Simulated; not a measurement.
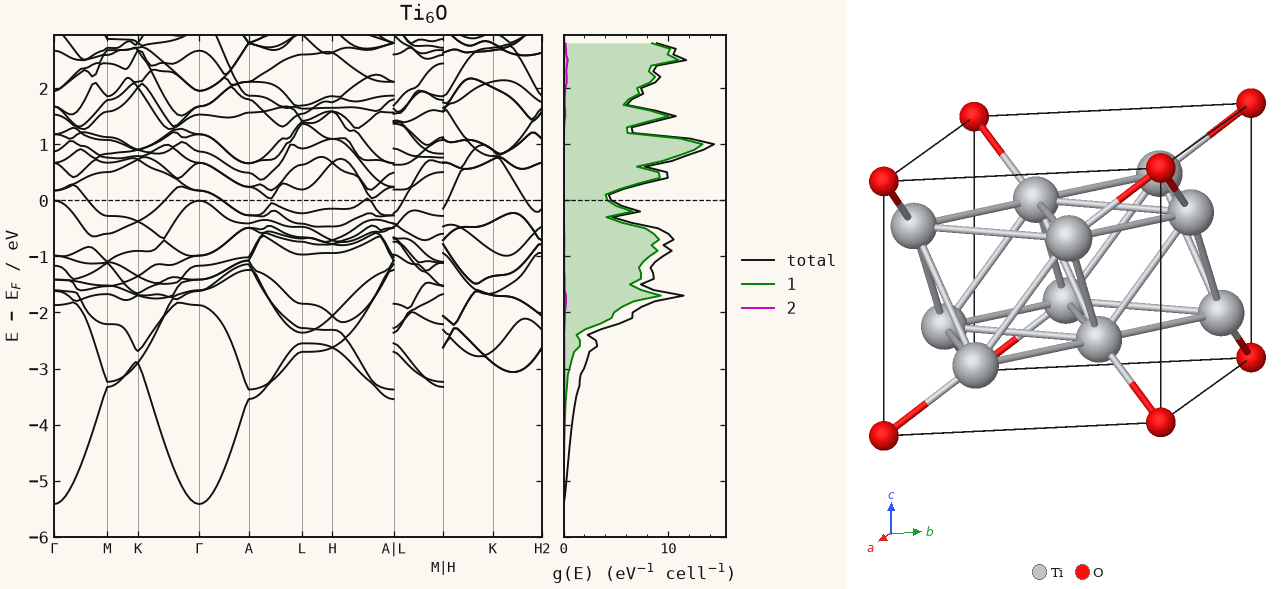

Band structure and density of states, beside the structure. Energies are counted from the Fermi level. The partial curves are projected on Löwdin-orthogonalised atomic shells.

Structure: Ti6O, space group P-31m (No. 162), 7 atoms in the cell.

Level of theory: DFT PBEsol, scalar-relativistic, plane waves, PAW, no spin polarisation, 12×12×8 k mesh, 420 eV cutoff, Gaussian smearing of 0.1 eV.

Assign each number in the legend. The candidates: O 2p, Ti 3d.

1 is Ti 3d; 2 is O 2p.

Metal, semiconductor or insulator?

A metal: bands cross the Fermi level along this path.

Run time: the PBEsol single point behind this needed 4 min of wall time on 2 threads of Intel Xeon at 2.5 GHz (Skylake/Cascade Lake). Shared host; development build.
